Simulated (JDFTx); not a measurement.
# A series of single points on NbRu

System: NbRu (2 atoms in the cell).
Method: Kohn-Sham DFT of a periodic cell, PBE, PseudoDojo-SR-PBE-0.5-standard, no spin polarisation (JDFTx 1.7.0 (patched build)).

The 7 runs differ only in the geometry, by an even scaling of the cell at fixed fractional positions. The structure derives from an entry of the Crystallography Open Database.

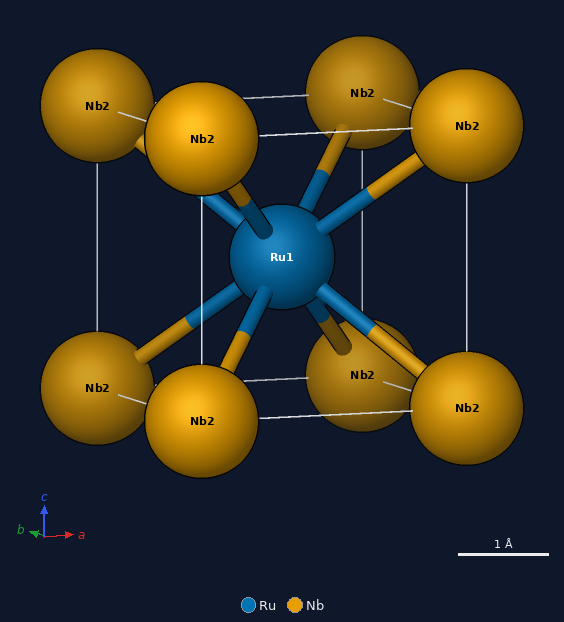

Figure 1. The structure of run 4 (ball-and-stick view of the cell of the calculation, seen slightly off an axis; atoms are numbered from 1 in the order of the input).

## Input of run 4
```
lattice \
    6.0168879808     0.0000000000     0.0000000000 \
    0.0000000000     6.0168879808     0.0000000000 \
    0.0000000000     0.0000000000     6.0168879808
coords-type Lattice
ion Ru     0.5000000000     0.5000000000     0.5000000000 1
ion Nb     0.0000000000     0.0000000000     0.0000000000 1

ion-species pseudo/Ru.upf
ion-species pseudo/Nb.upf
elec-cutoff 42
elec-ex-corr gga-PBE
kpoint-folding 8 8 8
elec-smearing Fermi 0.0018374661
elec-n-bands 21
electronic-SCF nIterations 100 energyDiffThreshold 1e-08
electronic-minimize nIterations 30 energyDiffThreshold 1e-7
forces-output-coords Cartesian

dump-name run.$VAR
dump End Ecomponents EigStats BandEigs Kpoints Forces Stress
```

Command:
```bash
jdftx -c 1 -i NbRu.in -o NbRu.out
```

Lattice vectors (Å) and fractional positions of run 4:
```
   3.184000    0.000000    0.000000
   0.000000    3.184000    0.000000
   0.000000    0.000000    3.184000
Ru  0.500000  0.500000  0.500000
Nb  0.000000  0.000000  0.000000
```

Run 6 differs from it as follows:
```diff
-    6.0168879808     0.0000000000     0.0000000000 \
-    0.0000000000     6.0168879808     0.0000000000 \
-    0.0000000000     0.0000000000     6.0168879808
+    6.0960666396     0.0000000000     0.0000000000 \
+    0.0000000000     6.0960666396     0.0000000000 \
+    0.0000000000     0.0000000000     6.0960666396
```

## Results, with one run withheld

| run | volume per atom (Å³) | free energy per atom, from the lowest run given (meV) | pressure (GPa) |
| --- | --- | --- | --- |
| 1 | 15.171 | 35.00 | 14.08 |
| 2 | 15.494 | 12.54 | 8.24 |
| 3 | 15.817 | 1.26 | 2.99 |
| 4 | 16.139 | 0.00 | −1.73 |
| 5 | 16.462 | 7.76 | −5.97 |
| 6 | 16.785 | ? | ? |
| 7 | 17.108 | 46.77 | −13.21 |

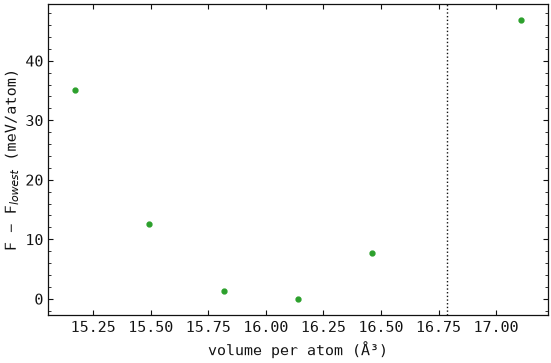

Figure 2. Free energy per atom of the runs given; the dotted line marks run 6.

What should run 6 give?

A cubic polynomial in V^(−2/3) (the Birch–Murnaghan form), fitted to the 6 runs given, misses them by at most 0.01 meV per atom. With x = V^(−2/3) − 0.15742 Å⁻², it reads F = −0.6243 + 121.5 x + 1.0481e+06 x² + 1.0194e+06 x³ (meV per atom). At run 6 it gives 23.62 meV per atom, and the run itself gives 23.63. The slope of the fit gives a pressure −dF/dV of −9.74 GPa there, and the run prints −9.79 GPa. The two needn't agree exactly: the fit is approximate, and the printed stress carries an error of its own. The fit has its minimum at 16.020 Å³ per atom, where V d²F/dV² gives 231 GPa: the bulk modulus at this level, since symmetry fixes the shape and the positions.

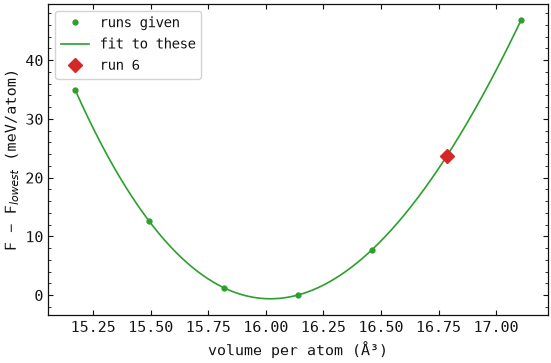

Figure 3. The fit and the withheld run.

## Some lines of the output (run 6)
```
[...]
unit cell volume = 226.542
     Etot =     -152.7159092185225404
        F =     -152.7171365598643717
	HOMO-LUMO gap: +0.000369
	Optical gap  : +0.005970 at state 32 ( [ +0.375000 +0.375000 +0.500000 ] spin 0 )
```

Cost: 7 timed runs behind this (PBE equation of state; inputs of 2 atoms) needed 64 to 72 s of wall time each (median 69 s), on one thread of Arm Neoverse V2. The hosts were shared with other jobs, which can slow a run.
